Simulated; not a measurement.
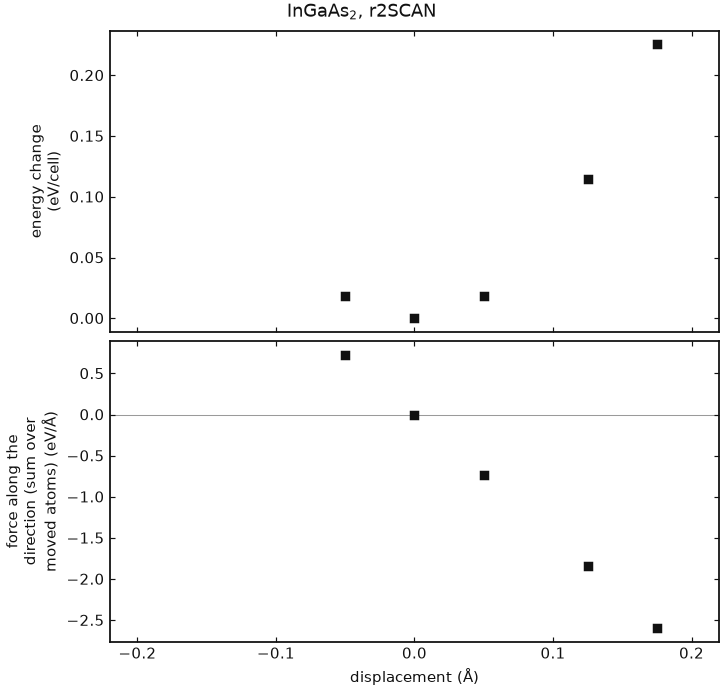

Plotted: energy change and force along the direction (sum over moved atoms) against displacement for InGaAs₂, space group P-4m2 (No. 115).

The given structure:
```
CELL_PARAMETERS angstrom
4.22500 0.00000 0.00000
0.00000 4.22500 0.00000
0.00000 0.00000 5.96215
ATOMIC_POSITIONS crystal
In 0.00000 0.00000 0.50000
Ga 0.50000 0.50000 0.00000
As 0.50000 0.00000 0.76848
As 0.00000 0.50000 0.23153
```

Method: all atoms of one element of a crystal moved along a line, all else fixed, by plane-wave density functional theory with PAW datasets, free energies less that of the undisturbed cell; scalar-relativistic. Level: r2SCAN, no spin polarisation.

- wave cutoff: 250 eV
- k mesh: 12×12×8
- occupations: Gaussian
- smearing width: 0.15 eV
- k shift: (0, 0, 0) (mesh steps)
- start: as given
- moved element: As
- direction: (0, 1, 0) (Cartesian unit vector)

The points at displacement −0.15, −0.05, 0.1 and 0.2 follow from computed ones by symmetry.

The points at displacement −0.200 Å, −0.150 Å, −0.100 Å, 0.100 Å, 0.150 Å and 0.200 Å are left out of the plot. What values does the calculation give there?

```csv
displacement (Å),energy change (eV/cell),force along the direction (sum over moved atoms) (eV/Å)
-0.200,0.2952,2.99
-0.150,0.1652,2.22
-0.100,0.0731,1.47
0.100,0.0731,-1.47
0.150,0.1652,-2.22
0.200,0.2952,-2.99
```

Keep in mind: cutoff under the advised one; reference crystal is not relaxed.

Cost: 7 of the runs behind this (r2SCAN single point; inputs of 4 atoms) needed 33 to 90 s of wall time each (median 71 s), on one thread of Intel Xeon at 2.7 GHz. Launch command: `dft run input.yaml --threads 1 --pin off --max-ram 2560MiB --backend cpu --events-out ev --progress --plain --runs-dir out`. The hosts were shared, and the program was a development build.
